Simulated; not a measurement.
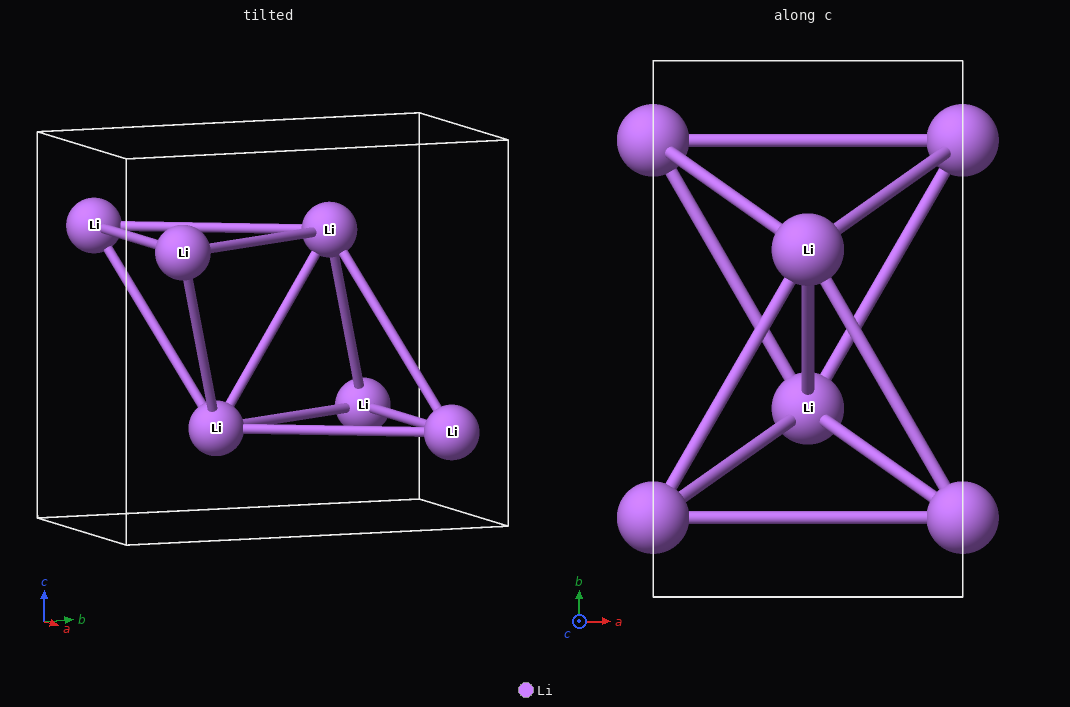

We look at a ball-and-stick model of the crystal slightly off an axis and along the c axis. Atoms at the boundary of the conventional unit cell (the box) are drawn once for each face, edge or corner they touch.

The lattice constants are a = 3.11 Å, b = 5.39 Å, c = 5.09 Å, α = 90.00°, β = 90.00°, γ = 90.00°.

How many atoms does the box hold, once sharing is allowed for?

Answer. 4 (lithium), counting shared atoms by their share.

State the lattice type.

Answer. Base-centred orthorhombic.

Space group?

Answer. Cmcm (No. 63), with Li on 4c.

The structure comes from a measured structure from the Crystallography Open Database. The cell was then strained or its atoms displaced on purpose. A calculation with the program used it as input.

Time and hardware: the r2SCAN single point behind this (2 atoms in its input) took 27 s on one thread of Arm Neoverse V1, with a peak memory of 0.45 GiB. The host was shared, and the program was a development build.
